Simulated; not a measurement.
System: YCuO2, space group P6_3/mmc, 8 atoms in the cell, a database entry, rescaled.

Space group P6_3/mmc (No. 194). a = 3.577 Å, b = 3.577 Å, c = 11.525 Å, α = 90.00°, β = 90.00°, γ = 120.00°
```tsv
atom	site	symmetry	x	y	z
Y	2a	-3m.	0.0000	0.0000	0.5000
O	4f	3m.	0.3333	0.6667	0.5905
Cu	2d	-6m2	0.3333	0.6667	0.7500
```

Level of theory: DFT with r2SCAN0, PAW plane waves, no spin polarisation, 6×6×2 k mesh, 500 eV cutoff, Fermi-Dirac smearing of 0.1 eV.

What Bader charges does it give?

The Bader charges are Y +2.31 e, Cu +0.57 e and O −1.44 e. Summed over the cell, Y gives up most (4.6 e) and O takes most (5.8 e).

The cell is at −6 GPa in this functional.

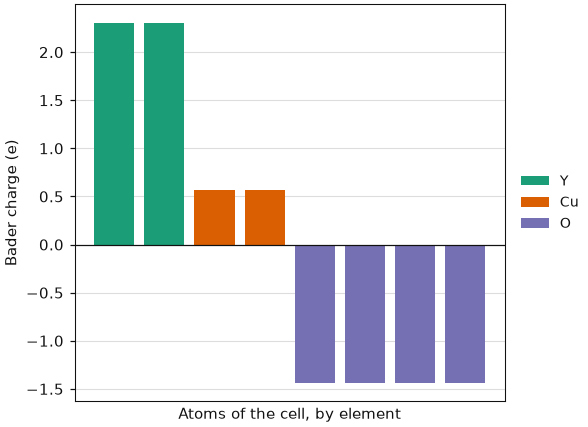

Bader charges of the atoms (positive: electrons lost).

Run time: the run behind this (8 atoms in its input) took 7.3 min on 2 threads of Arm Neoverse V1, with a peak memory of 3.8 GiB. The host was shared with other jobs. The program was a development build.
